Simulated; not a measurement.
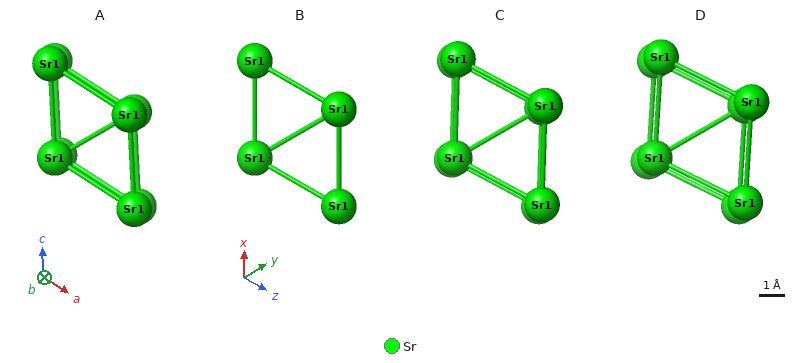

A scan of solid Sr (Im-3m) along one coordinate. x, y and z are the Cartesian axes of the input. The picture is a ball-and-stick view of the cell of the calculation, seen along the b axis.

These are results of DFT LDA, scalar-relativistic, plane waves, PAW, not measurements. Set-up: plane-wave cutoff 420 eV; k-point mesh 14 × 14 × 14; occupations gaussian; smearing width 0.15 eV; no spin polarisation. Energies (free energies at the smearing named) are counted from the cell as listed in its source, which wasn't relaxed.

Question: What is being scanned?

Answer: The cell is strained along y alone, with the atoms kept at their fractional coordinates. In the frames the strain is −0.1125 (A), 0.00 (B), 0.075 (C), 0.15 (D). Their energies are −44.5 meV/atom, 0.0 meV/atom, 53.9 meV/atom, 114.1 meV/atom.

Timing: 10 of the runs behind this (LDA single point) took 1.6 to 4.8 s of wall time each (median 3.7 s), on one thread (processor not recorded). The program was a development build.
